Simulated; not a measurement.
A periodic structure is given below.

```xyz
8
Lattice="4.0882 0.0000 0.0000 0.0000 4.0882 0.0000 0.0000 0.0000 4.0882" Properties=species:S:1:pos:R:3 pbc="T T T"
W     0.0000    0.0000    0.0000
N     2.0441    0.0000    0.0000
W     0.0000    2.0441    2.0441
N     2.0441    2.0441    2.0441
W     2.0441    0.0000    2.0441
N     0.0000    0.0000    2.0441
W     2.0441    2.0441    0.0000
N     0.0000    2.0441    0.0000
```

Question: Say what kind of structure these coordinates give.

Answer: It has the composition WN. It is face-centred cubic, space group Fm-3m (No. 225). The structure is of the kind named rock salt (NaCl type). Cell content: 4 W, 4 N, that is 4 formula units. W is coordinated by twelve W and six N (2.89 Å to W, 2.04 Å to N). N is linked to six W in an octahedral arrangement at 2.04 Å. The bonds build a three-dimensional framework.

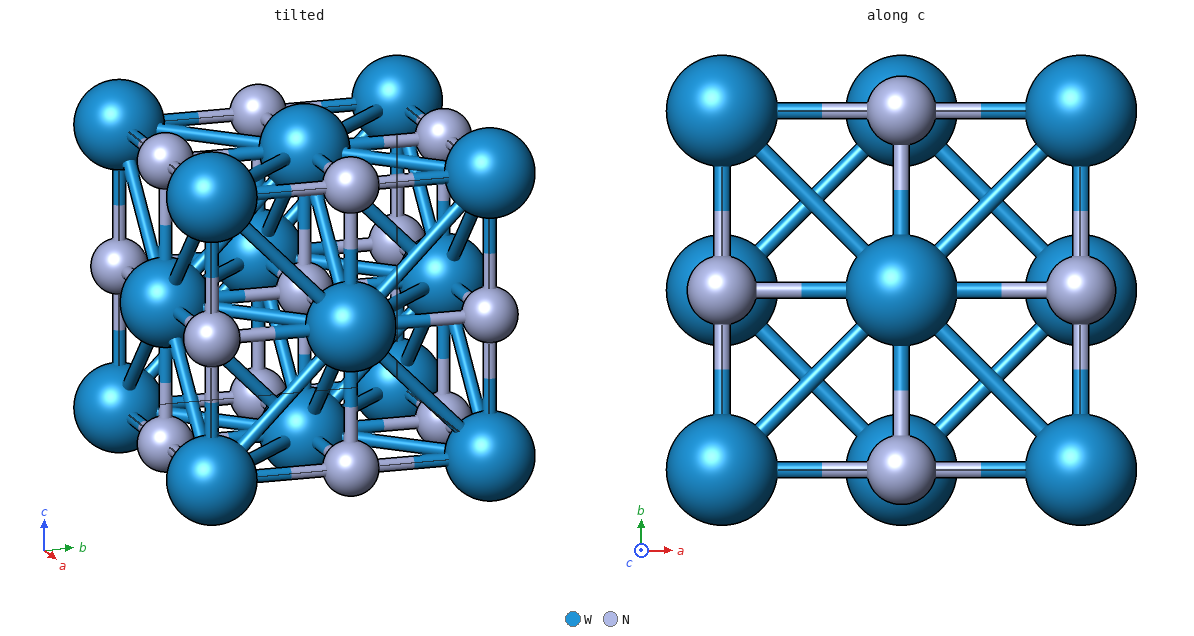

A ball-and-stick rendering, viewed slightly off an axis and along the c axis. One conventional unit cell is framed, with atoms on its boundary repeated.

The structure comes from a structure as deposited in the Crystallography Open Database. The cell was then strained or its atoms displaced on purpose. It was run through an electronic-structure code as a DFT input.

At this level of theory the cell isn't at rest (compressed, at 101 GPa), so its distances can differ from those at equilibrium, the more so the softer the solid.

Timing: the PBE single point behind this (2 atoms in its input) needed 2.3 s on one thread (processor not recorded). The command was `dft run input.yaml --threads 1 --pin off --max-ram 1331MiB --backend cpu --events-out ev --progress --plain --runs-dir out`. The program was a development build.
